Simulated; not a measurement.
Band-structure calculation, with input and output: CdHgTe2 (part 2 of 2)

The same run, continued: CdHgTe2 (slab, 8 atoms in the cell); DFT PBEsol, scalar-relativistic, plane waves, PAW, no spin polarisation; cutoff 420 eV, 9×9×1 k-mesh, Gaussian smearing of 0.1 eV. The structure derives from a Materials Project entry. It belongs to a series of runs on one base structure; here: bands of the relaxed slab.

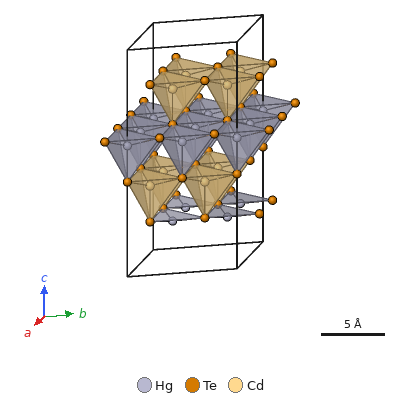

Figure 1. The structure as given in the input (polyhedral view of the 2 × 2 repeat of the cell, with the vacuum cut short, seen slightly off an axis; polyhedra are completed across the faces of the cell). An atom can appear more than once, as a periodic image.

Output, continued:
```
  k-point 1: bands = ["-113.9146", "-112.4229", "-100.5730", "-99.1611", "-62.3256", "-62.3256", "-62.2901", "-61.6862", "-61.6539", "-61.6539", "-60.8269", "-60.8268", "-60.8096", "-60.2658", "-60.2438", "-60.2438", "-35.5656", "-35.5655", "-35.4707", "-35.4707", "-35.4527", "-34.4600", "-34.4599", "-34.4275", "-34.4275", "-34.4237", "-34.0921", "-34.0920", "-34.0311", "-34.0310", "-34.0186", "-33.0019", "-33.0018", "-32.8992", "-32.8992", "-32.8684", "-10.7832", "-9.4395", "-9.0289", "-7.7601", "-6.8032", "-6.7997", "-6.6036", "-6.5887", "-6.5619", "-6.4562", "-6.4404", "-5.7345", "-5.7118", "-5.5228", "-5.3664", "-5.3621", "-5.1591", "-5.1461", "-5.1272", "-4.7711", "-4.7620", "-4.3304", "-4.2574", "-4.2514", "-2.3961", "-1.4788", "-0.6993", "0.2258", "0.3868", "0.5159", "0.9913", "1.0152", "1.8319", "1.8836", "2.0206", "2.2285", "2.5584", "3.4102", "3.6438", "4.6279", "5.0280", "5.5328", "5.9940", "6.1748", "6.2184", "6.5467", "6.6843", "6.9616", "7.3966", "7.4679", "7.7103", "7.7967", "8.2526", "8.2839", "8.6488", "9.0761", "9.3973", "9.6790"]
  k-point 2: bands = ["-113.9146", "-112.4229", "-100.5730", "-99.1611", "-62.3257", "-62.3256", "-62.2901", "-61.6862", "-61.6539", "-61.6539", "-60.8269", "-60.8268", "-60.8096", "-60.2658", "-60.2438", "-60.2438", "-35.5661", "-35.5655", "-35.4708", "-35.4707", "-35.4525", "-34.4601", "-34.4598", "-34.4276", "-34.4275", "-34.4236", "-34.0923", "-34.0920", "-34.0311", "-34.0310", "-34.0185", "-33.0019", "-33.0017", "-32.8993", "-32.8992", "-32.8683", "-10.6388", "-9.3477", "-8.9166", "-7.6813", "-6.7729", "-6.7558", "-6.6109", "-6.5761", "-6.5043", "-6.3967", "-6.3572", "-5.7843", "-5.7169", "-5.4864", "-5.3389", "-5.3205", "-5.1696", "-5.1427", "-5.0536", "-4.7093", "-4.6986", "-4.3419", "-4.2588", "-4.2185", "-2.5190", "-2.0811", "-1.3428", "-0.5515", "-0.1226", "-0.1150", "0.4851", "0.6449", "1.2078", "1.4878", "2.1430", "2.2348", "2.6098", "3.7786", "4.1449", "4.6362", "5.5112", "5.6683", "5.9136", "6.3212", "6.6358", "6.9492", "6.9910", "7.3876", "7.4931", "7.7404", "7.9327", "8.0961", "8.4787", "8.7131", "8.9697", "9.0684", "9.6573", "9.6790"]
  k-point 11: bands = ["-113.9146", "-112.4229", "-100.5730", "-99.1611", "-62.3257", "-62.3256", "-62.2901", "-61.6862", "-61.6540", "-61.6539", "-60.8269", "-60.8269", "-60.8096", "-60.2658", "-60.2438", "-60.2438", "-35.5665", "-35.5664", "-35.4708", "-35.4707", "-35.4520", "-34.4599", "-34.4599", "-34.4277", "-34.4275", "-34.4234", "-34.0922", "-34.0922", "-34.0313", "-34.0310", "-34.0183", "-33.0017", "-33.0017", "-32.8993", "-32.8992", "-32.8681", "-10.2570", "-9.1385", "-8.6223", "-7.5035", "-6.7189", "-6.6626", "-6.6060", "-6.5785", "-6.1524", "-6.0733", "-6.0722", "-5.8518", "-5.7733", "-5.2915", "-5.2558", "-5.2363", "-5.1725", "-5.1505", "-4.6564", "-4.5466", "-4.3964", "-4.3494", "-4.3106", "-4.2811", "-3.8092", "-2.9659", "-2.7386", "-2.1350", "-1.2825", "-0.9919", "-0.4958", "-0.0981", "0.2739", "0.6622", "1.0171", "2.2062", "3.2349", "4.7326", "4.8026", "5.2404", "6.1078", "6.4645", "6.7803", "7.2165", "7.3080", "7.4713", "7.9068", "8.0447", "8.2936", "8.4933", "8.5173", "8.8035", "8.9183", "8.9635", "9.2024", "9.4732", "9.5354", "9.8029"]
--- Löwdin populations: 8 sites ---
  site symbol       q [e]
     0     Hg     19.1309
     1     Te     16.7367
     2     Cd     18.8915
     3     Te     16.8769
     4     Hg     19.0567
     5     Te     16.7069
     6     Cd     18.8801
     7     Te     16.7853
  spilling = 0.006493 (of n_electrons = 144.000000)
```

File populations.tsv:
```
# site	symbol	l	j	q
# orbitals = lowdin
# n_electrons = 144.000000
# spilling = 0.006493
0	Hg	0_5S	-	1.990323
0	Hg	0_6S	-	1.201301
0	Hg	1_5P	-	5.998397
0	Hg	2_5D	-	9.940844
1	Te	0_5S	-	1.925242
1	Te	1_5P	-	4.812211
1	Te	2_4D	-	9.999241
2	Cd	0_4S	-	1.996206
2	Cd	0_5S	-	0.916264
2	Cd	1_4P	-	5.999199
2	Cd	2_4D	-	9.979785
3	Te	0_5S	-	1.911949
3	Te	1_5P	-	4.965679
3	Te	2_4D	-	9.999321
4	Hg	0_5S	-	1.990987
4	Hg	0_6S	-	1.115311
4	Hg	1_5P	-	5.998680
4	Hg	2_5D	-	9.951711
5	Te	0_5S	-	1.927403
5	Te	1_5P	-	4.780066
5	Te	2_4D	-	9.999384
6	Cd	0_4S	-	1.996246
6	Cd	0_5S	-	0.911467
6	Cd	1_4P	-	5.999025
6	Cd	2_4D	-	9.973367
7	Te	0_5S	-	1.922859
7	Te	1_5P	-	4.863071
7	Te	2_4D	-	9.999419
```

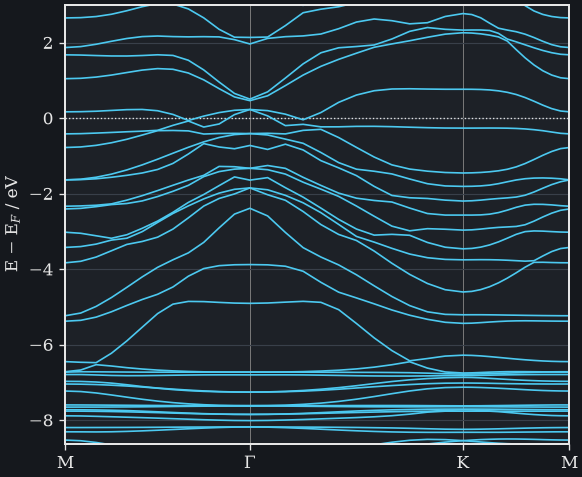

Figure 2. Band structure along M–Γ–K–M, with energies from the Fermi level. Bands cross the Fermi level: a metal at this level of theory.

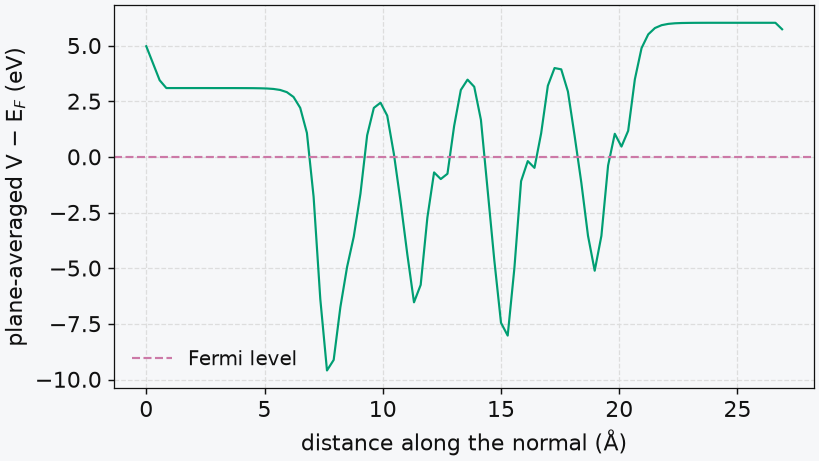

Figure 3. Plane average of the electrostatic potential energy of an electron across the cell, from the Fermi level. The vacuum level lies 6.03 eV above the Fermi level on the upper side and 3.10 eV on the lower.

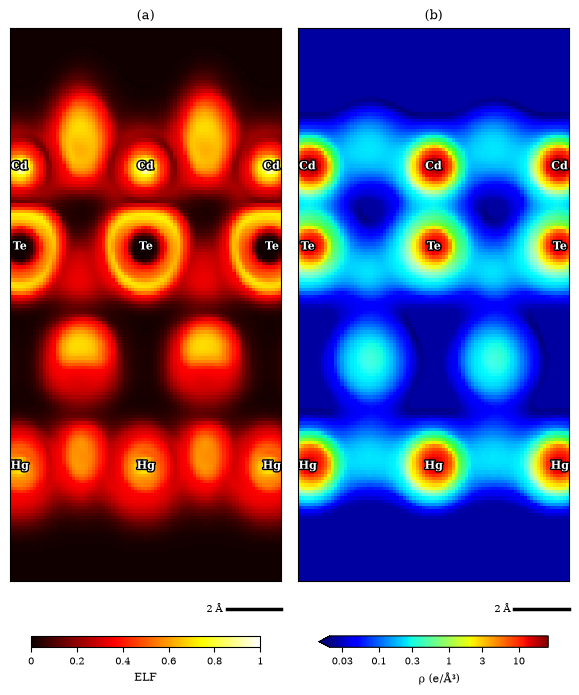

Figure 4. (a) ELF; (b) valence pseudo-density on the (010) plane of the calculation cell, a cut from vacuum to vacuum. Atoms in the plane: Hg, Te and Cd. Cd–Te (2.94 Å): the density is about 0.28 e/Å³ at the midpoint; the ELF peaks at about 0.70 between the atoms. The density dies away to nearly zero in the vacuum. The strong features right at Hg and Cd lie inside the PAW spheres (semicore, d or f shells) and say nothing about bonding. The fields are those of the smooth PAW valence density.

The run was set up as follows.

Input file:
```yaml
crystal:
  lattice:
    - [4.5990165464, 0.0, 0.0]
    - [-2.2995082732, 3.9828651616, 0.0]
    - [0.0, 0.0, 27.1692036184]
  atoms:
    - { symbol: Hg, position: [0.3333333333, 0.6666666667, 0.2887046028] }
    - { symbol: Te, position: [0.6666666667, 0.3333333333, 0.3042711391] }
    - { symbol: Cd, position: [0.6666666667, 0.3333333333, 0.4140038903] }
    - { symbol: Te, position: [0.0, 0.0, 0.4435821959] }
    - { symbol: Hg, position: [0.0, 0.0, 0.5537766087] }
    - { symbol: Te, position: [0.3333333333, 0.6666666667, 0.5831562299] }
    - { symbol: Cd, position: [0.3333333333, 0.6666666667, 0.6912120863] }
    - { symbol: Te, position: [0.6666666667, 0.3333333333, 0.7225315553] }
basis:
  ecutwfc: 420
kpoints:
  mp_grid: { grid: [9, 9, 1] }
  band_path:
    path:
      - [0.5, 0, 0]
      - [0, 0, 0]
      - [0.3333333333333, 0.3333333333333, 0]
      - [0.5, 0, 0]
    npoints: 12
hamiltonian:
  xc: pbesol
scf:
  occupations: { method: gaussian, width: 0.1 }
  n_extra_bands: 22
output:
  forces: true
  eigenvalues: true
  populations: true
  fatbands: true
  write_density: true
  write_potential: true
  elf: true
  volumetric_format: npy
efield:
  axis: 3
  dipole_correction: true
  ramp_width: 0.04
```

Launch command:
```bash
dft run input.yaml --threads 4 --pin off --max-ram 9216MiB --backend cpu --events-out ev --progress --plain --runs-dir out
```

Results in brief:

- outcome: converged
- electrons treated: 144
- free energy: −71311.1487 eV
- work function, top face: 6.03 eV
- work function, bottom face: 3.10 eV
- Fermi energy: 2.473 eV
- gap on the k-point mesh: none (metallic)
- work function (upper face): 6.03 eV
- largest force (length of the vector): 0.009 eV/Å
- hardware: 4 threads of Intel Xeon @ 2.50GHz (Skylake/Cascade Lake), 189 GiB of memory available, shared host
- wall time: 2.2 min (CPU time 6.9 min)
- peak memory: 2 GiB

Remarks:

Spin–orbit coupling is left out, which matters for Hg.
